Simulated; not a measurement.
Sc$_{2}$Al

The calculation's input:

```
crystal:
  lattice:
    - [4.8880285218, 0.0, 0.0]
    - [-2.4440142609, 4.2331568743, 0.0]
    - [0.0, 0.0, 6.1633237611]
  atoms:
    - { symbol: Sc, position: [0.0, 0.0, 0.0] }
    - { symbol: Sc, position: [0.0, 0.0, 0.5] }
    - { symbol: Sc, position: [0.3333333333, 0.6666666667, 0.75] }
    - { symbol: Sc, position: [0.6666666667, 0.3333333333, 0.25] }
    - { symbol: Al, position: [0.3333333333, 0.6666666667, 0.25] }
    - { symbol: Al, position: [0.6666666667, 0.3333333333, 0.75] }
basis:
  ecutwfc: 500
kpoints:
  mp_grid: { grid: [12, 12, 10] }
hamiltonian:
  xc: r2scan
scf:
  occupations: { method: gaussian, width: 0.15 }
output:
  forces: true
  stress: true
  eigenvalues: true
  write_density: true
  write_potential: true
  elf: true
  volumetric_format: npy
```

Launched as:

```sh
dft run input.yaml --threads 1 --pin off --max-ram 2560MiB --backend cpu --events-out ev --progress --plain --runs-dir out
```

Below, planes, directions and counts refer to the conventional cell (a = 4.89 Å, b = 4.89 Å, c = 6.16 Å, α = 90.00°, β = 90.00°, γ = 120.00°).

Space group P6₃/mmc; a structure from a database of computed crystals, not necessarily the ambient phase.

All numbers below come from DFT r2SCAN, scalar-relativistic, plane waves, PAW.

Core electrons are frozen (PAW), and the valence fields are smoothed inside the atomic spheres.

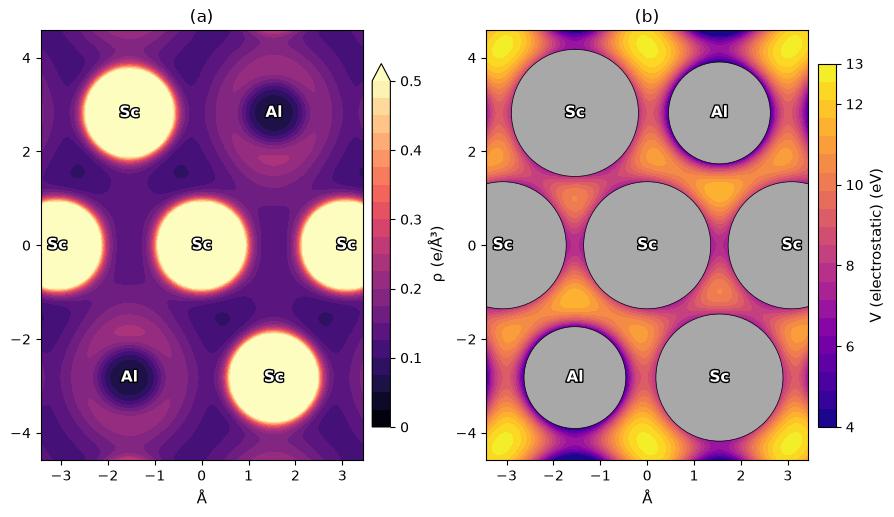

Figure 1. (a) valence electron density; (b) electrostatic potential (local pseudopotential plus Hartree) felt by an electron on the (110) plane of the conventional cell. Grey discs cover the atomic cores in the potential map.

Q: Describe what can be read from this map.

A: The plane passes through Sc and Al nuclei. Sc–Sc (3.08 Å): the density is about 0.13 e/Å³ at the midpoint. Sc–Al (3.08 Å): ρ is about 0.14 e/Å³ halfway. Sc–Sc (3.22 Å): the density is about 0.11 e/Å³ at the midpoint. Sc–Al (3.22 Å): ρ at the midpoint is about 0.16 e/Å³. Between the atoms the lowest density in this plane is 0.1 e/Å³. Outside the cores the potential energy rises away from the atoms and is highest about 2.1 Å from the nearest atoms; its zero is arbitrary.

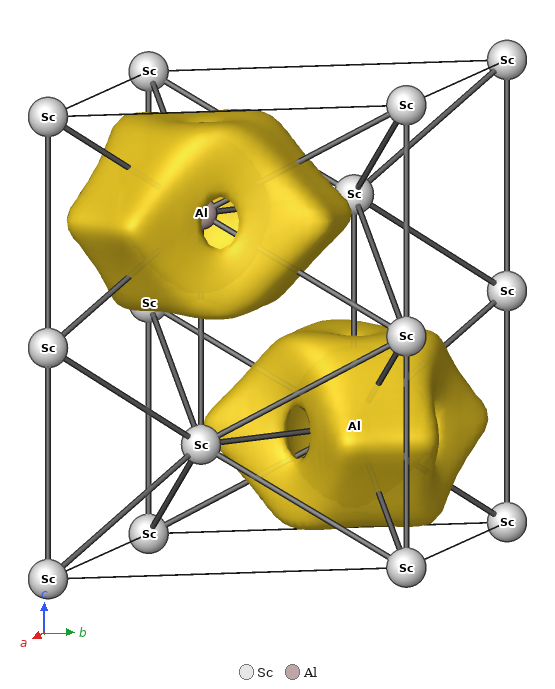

Figure 2. Isosurface of the electron localisation function at 0.65 (yellow), seen slightly off an axis. Only the valence region is drawn (cores and ρ < 0.01 e/Å³ removed). Sticks mark near contacts.

Q: Identify the bonds, lone pairs and shells in this picture.

A: The surface consists of two regions wrapped around Al (the valence shell of each), counted in one cell of 6 atoms. Regions shared between cells count once. Profiles from the grid: Sc–Al (2.82 Å): the ELF peaks at about 0.60 in the valence shell of Al, 1.1 Å from its nucleus, and is about 0.35 at the midpoint. Sc–Sc (3.08 Å): the ELF is about 0.15 at the midpoint: no localised pair shows between them.

Q: Does the calculation make it a metal, or give it a gap?

A: It has no gap at the Fermi level in this calculation.

The r2SCAN single point behind this (6 atoms in its input) took 2.1 min of wall time on one thread of Intel Xeon at 2.5 GHz (Skylake/Cascade Lake), with a peak memory of 0.88 GiB. The host was shared with other jobs. The program was a development build.
